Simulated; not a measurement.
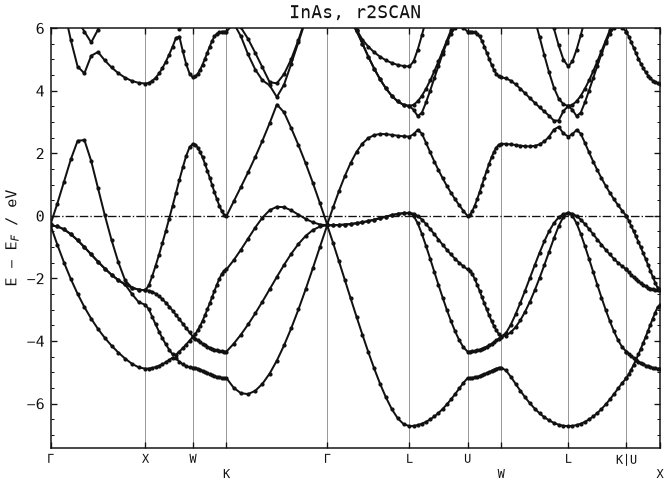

Band structure. Energies are counted from the Fermi level.

Which Bravais lattice do the labels of the path belong to?

A face-centred cubic lattice: the path Γ–X–W–K–Γ–L–U–W–L–K|U–X runs through the special points of its Brillouin zone.

System: rocksalt InAs, space group Fm-3m (No. 225), 2 atoms in the primitive cell; cubic a = 5.755 Å.

Computed with an electronic-structure code: r2SCAN, built-in PAW, no spin polarisation, no spin-orbit coupling, 8×8×8 k mesh, 500 eV cutoff, Fermi-Dirac smearing of 0.05 eV.

Metal, semiconductor or insulator?

A metal: bands cross the Fermi level along this path.

Spin-orbit coupling is left out, which matters for In and As. The PAW data sets were made with another functional. The usual form of InAs is zincblende.

Time and hardware: the r2SCAN band structure behind this (2 atoms in its input) took 8.9 s on 2 threads of Arm Neoverse V1, with a peak memory of 0.45 GiB. The host was shared with other jobs. The program was a development build.
